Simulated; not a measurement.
Field-gradient calculation, with input and output: FeHO$_{2}$ (part 1 of 4)

- system: FeHO$_{2}$ (Pnma, 16 atoms in the cell)
- method: DFT, PBE, plane waves, PAW, spin-polarised

Figures and captions count atoms from 1; the log counts them from 0 in places.

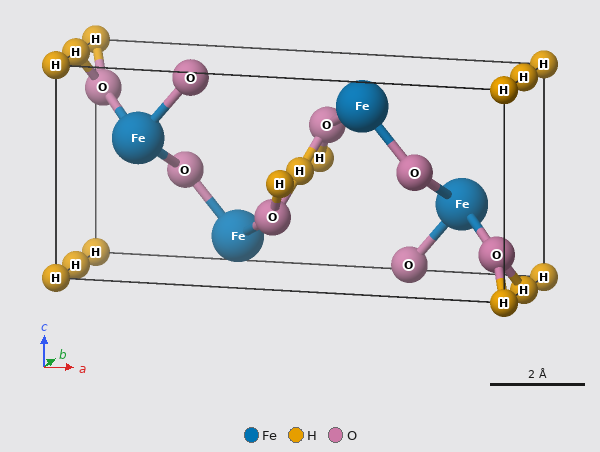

The structure (ball-and-stick view of the cell of the calculation, seen slightly off an axis). Near neighbours in the crystal (not all of them lie inside the picture): Fe has 5 O at 1.81 to 2.09 Å; H has 2 O at 1.23 Å; O has 3 Fe at 1.81 to 1.88 Å; O has 2 Fe at 2.09 Å and 2 H at 1.23 Å.

**Input file**
```yaml
crystal:
  lattice:
    - [10.0, 0.0, 0.0]
    - [0.0, 3.03, 0.0]
    - [0.0, 0.0, 4.64]
  atoms:
    - { symbol: Fe, position: [0.6609734156, 0.25, 0.8537176687], spin: 5.0 }
    - { symbol: Fe, position: [0.3390265844, 0.75, 0.1462823313], spin: 5.0 }
    - { symbol: Fe, position: [0.8390265844, 0.75, 0.3537176687], spin: 5.0 }
    - { symbol: Fe, position: [0.1609734156, 0.25, 0.6462823313], spin: 5.0 }
    - { symbol: H, position: [0.0, 0.0, 0.0] }
    - { symbol: H, position: [0.0, 0.5, 0.0] }
    - { symbol: H, position: [0.5, 0.0, 0.5] }
    - { symbol: H, position: [0.5, 0.5, 0.5] }
    - { symbol: O, position: [0.2779659315, 0.25, -0.0558355138] }
    - { symbol: O, position: [0.7220340685, 0.75, 1.0558355138] }
    - { symbol: O, position: [0.2220340685, 0.75, 0.4441644862] }
    - { symbol: O, position: [0.7779659315, 0.25, 0.5558355138] }
    - { symbol: O, position: [0.4612541637, 0.25, 0.3086581707] }
    - { symbol: O, position: [0.5387458363, 0.75, 0.6913418293] }
    - { symbol: O, position: [0.0387458363, 0.75, -0.1913418293] }
    - { symbol: O, position: [0.9612541637, 0.25, 1.1913418293] }
magnetization:
  spin_polarized: true
kpoints:
  mp_grid: { grid: [5, 15, 10] }
scf:
  occupations: { method: tetrahedron_uncorrected }
hamiltonian:
  xc: pbe
  pseudopotentials: { kind: paw }
output:
  forces: true
  stress: true
  populations: true
  efg:
    quadrupole_moments_barn: { Fe: 0.16, H: 0.00285783, O: -0.02558 }
    contact_densities: true
  write_density: true
  write_potential: true
  elf: true
  volumetric_format: npy
```

Run on 4 threads of Intel Xeon (Granite Rapids), 64 GiB of memory available, shared host.

Launch command:
```bash
dft run input.yaml --threads 4 --pin off --max-ram 10240MiB --backend cpu --events-out ev --progress --plain --runs-dir out
```

**Log**
```
Engine: dft, x86_64-unknown-linux-gnu
Pseudopotentials: kind: paw
Pseudopotential: Fe, paw, valence charge 16, recommended cutoff 420 eV (normal), Fe.paw
Pseudopotential: H, paw, valence charge 1, recommended cutoff 420 eV (normal), H.paw
Pseudopotential: O, paw, valence charge 6, recommended cutoff 420 eV (normal), O.paw
Functional definition: PBE
  parameter kappa = 0.804
  parameter beta = 0.06672455060314922
  exchange = pbe_x(kappa = kappa, mu = beta*pi^2/3)
  correlation = pbe_c(beta = beta)
Crystal: 16 atoms, lattice volume = 140.592 Å³
Basis set: ecut = 420 eV, 2741 PW (Γ), exchange–correlation on 144×48×64 points (8 copies of the dense FFT grid, shifted against one another)
Bands: 84, of which v1, the nominal top of the filled ones, is band 58 counted from 1 (57 counted from 0)
Symmetry: 8 space group operations
Space group: Pnma (ITA 62), of the structure as read, at distance tolerance 5.2e-5 Å
Magnetic group: BNS 62.441 (UNI 539), of the structure as read, at distance tolerance 5.2e-5 Å
k-points: 144 of 750
Non-local potential: Fe, projectors of the file, l = 0: 3, l = 1: 2, l = 2: 3, l = 3: 1
Non-local potential: H, projectors of the file, l = 0: 2, l = 1: 1
Non-local potential: O, projectors of the file, l = 0: 2, l = 1: 2, l = 2: 1
PAW form: soft (Blöchl's): semilocal exchange-correlation on the pseudo side does not see the compensation charge
PAW one-centre angular grid: Fe, 590 points (default); XC on 64 Gauss nodes
PAW one-centre angular grid: H, 110 points (default); XC on 64 Gauss nodes
PAW one-centre angular grid: O, 110 points (default); XC on 64 Gauss nodes
Initial density: superposition of atomic densities (chi_scale 0.1, normalization cell, long waves kept (reshape's long-wave potential 0.12 eV rms))
Starting moments: Σ|m| = 20 μB on 4 of 16 sites
Initial wavefunctions: pseudopotential atomic-orbital guess
Functional: x = pbe(κ = 0.804, μ = 0.2195149727645171), c = pbe(β = 0.06672455060314922)
```
